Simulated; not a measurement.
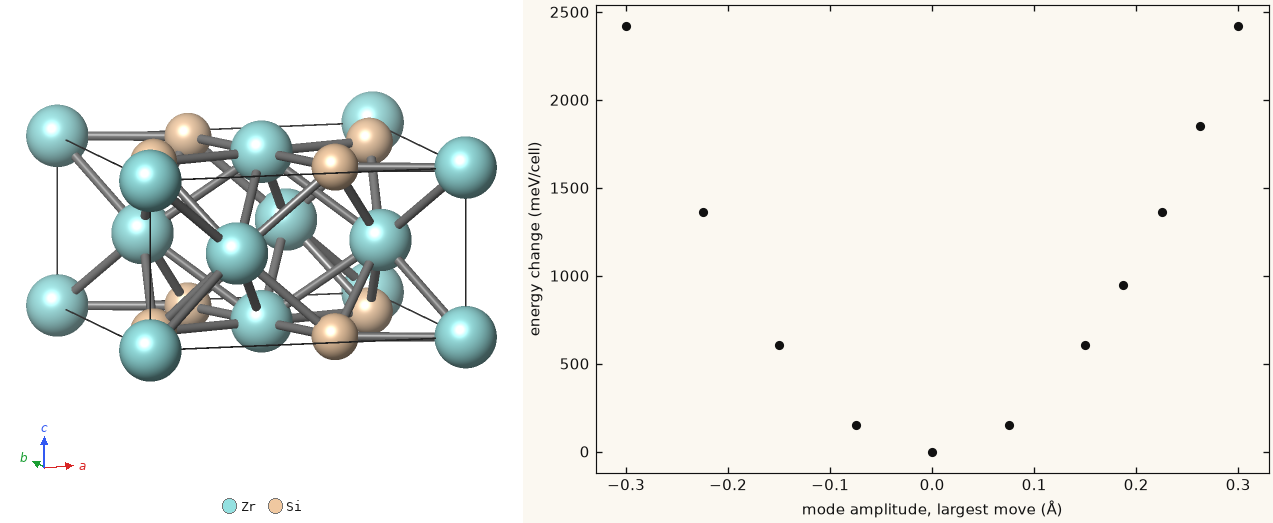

Plotted: energy change against mode amplitude for Zr₃Si₂, space group P4/mbm (No. 127). The cell is drawn beside the plot.

Starting cell:
```
CELL_PARAMETERS angstrom
7.10844 0.00000 0.00000
0.00000 7.10844 0.00000
0.00000 0.00000 3.70513
ATOMIC_POSITIONS crystal
Zr 0.17391 0.67391 0.50000
Zr 0.82609 0.32609 0.50000
Zr 0.32609 0.17391 0.50000
Zr 0.67391 0.82609 0.50000
Zr 0.00000 0.00000 0.00000
Zr 0.50000 0.50000 0.00000
Si 0.62195 0.12195 0.00000
Si 0.37805 0.87805 0.00000
Si 0.87805 0.62195 0.00000
Si 0.12195 0.37805 0.00000
```

Displacement pattern for amplitude 1 (x, y, z for each atom, in the order of the cell):
```json
{"atom": "Zr1", "x": "0.00", "y": "0.00", "z": "-0.30"}
{"atom": "Zr2", "x": "0.00", "y": "0.00", "z": "-0.30"}
{"atom": "Zr3", "x": "0.00", "y": "0.00", "z": "-0.30"}
{"atom": "Zr4", "x": "0.00", "y": "0.00", "z": "-0.30"}
{"atom": "Zr5", "x": "0.00", "y": "0.00", "z": "-0.02"}
{"atom": "Zr6", "x": "0.00", "y": "0.00", "z": "-0.02"}
{"atom": "Si7", "x": "0.00", "y": "0.00", "z": "1.00"}
{"atom": "Si8", "x": "0.00", "y": "0.00", "z": "1.00"}
{"atom": "Si9", "x": "0.00", "y": "0.00", "z": "1.00"}
{"atom": "Si10", "x": "0.00", "y": "0.00", "z": "1.00"}
```

Computed with an electronic-structure code: a normal mode of the cell frozen into a crystal at growing amplitude, by plane-wave density functional theory with PAW datasets, free energies less that of the undisturbed cell; scalar-relativistic. Level: r2SCAN, no spin polarisation.

```tsv
setting	value
wave cutoff	500 eV
k mesh	6×6×10
occupations	Gaussian
smearing width	0.15 eV
k shift	(0, 0, 0) (mesh steps)
start	relaxed
```

The points at mode amplitude −0.225, −0.075, 0.15 and 0.3 follow from computed ones by symmetry.

> Is the given structure stable along this path?

Yes: the energy rises on both sides of the starting structure, which is therefore a minimum along this path.

> What does the calculation give for the harmonic force constant k (E = k x²/2 near the start)?

54.4 eV/Å².

The computed values:

```csv
"mode amplitude, largest move (Å)",energy change (meV/cell)
-0.3000,2420.3
-0.2250,1361.0
-0.1500,607.2
-0.0750,152.9
0.0000,0.0
0.0750,152.9
0.1500,607.2
0.1875,946.3
0.2250,1361.0
0.2625,1852.0
0.3000,2420.3
```

Run times: 7 of the runs behind this (r2SCAN single point; inputs of 10 atoms) took 30 to 67 s of wall time each (median 43 s), on 2 threads of virtual AMD Turin (Zen 5). Launch command: `dft run input.yaml --threads 2 --pin off --max-ram 5120MiB --backend cpu --events-out ev --progress --plain --runs-dir out`. The hosts were shared, and the program was a development build.
